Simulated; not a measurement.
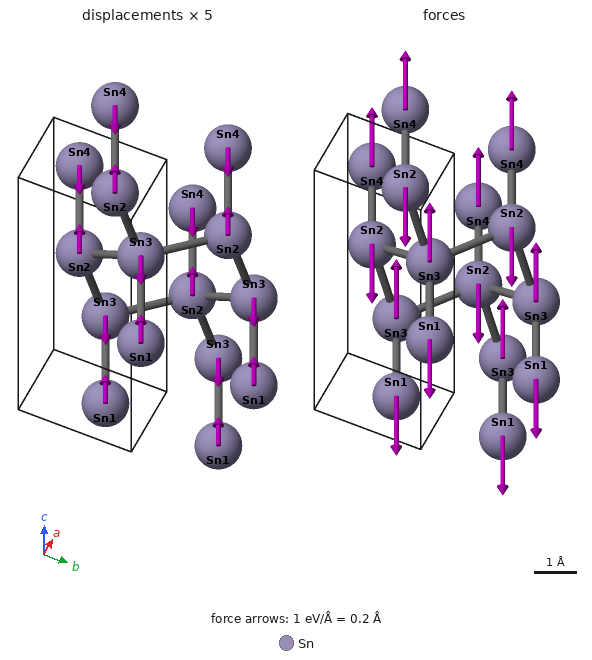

Left: a symmetric starting cell of Sn (made from another compound by putting Sn in place of C), with purple arrows for the displacements applied to it (without the part that the change of the cell carries along). Right: the displaced structure with the computed forces. Besides, the cell is strained by +3.2 % along c and −5.8 % across it (volume −8.5 %). Style: ball-and-stick. Shown: the cell of the calculation, repeated 2 × 2 × 1 with one cell outlined, from a free direction.

Method: DFT PBE, scalar-relativistic, plane waves, PAW. Settings: plane-wave cutoff 420 eV; k-point mesh 15 × 15 × 8; occupations gaussian; smearing width 0.1 eV; no spin polarisation.

Q: Describe the distortion and the response.

A: Atoms are displaced by 0.15 Å relative to the cell: Sn2 0.15 Å along +c. No relaxation follows. The starting cell wasn't computed here and needn't be at equilibrium, so the pressure needn't be due to the change alone. The pressure is 152.2 GPa (not all of it need come from the change, since the unchanged cell can be under pressure at this level too). The principal stresses (compression positive) are 226.5 GPa along c and 115.0 GPa across it. The largest forces, 7.9 eV/Å, act on Sn1, Sn2, Sn3 and Sn4; on Sn1 it points along −c. The forces point straight back along the displacements (cosine −1.00). Near-neighbour distances before and after: Sn–Sn 2.313 → 2.077 to 2.332 Å. The space group stays P6_3/mmc (No. 194).

Run time: the PBE single point behind this (4 atoms in its input) took 19 s on one thread (processor not recorded). The command was `dft run input.yaml --threads 1 --pin off --max-ram 1331MiB --backend cpu --events-out ev --progress --plain --runs-dir out`. The program was a development build.
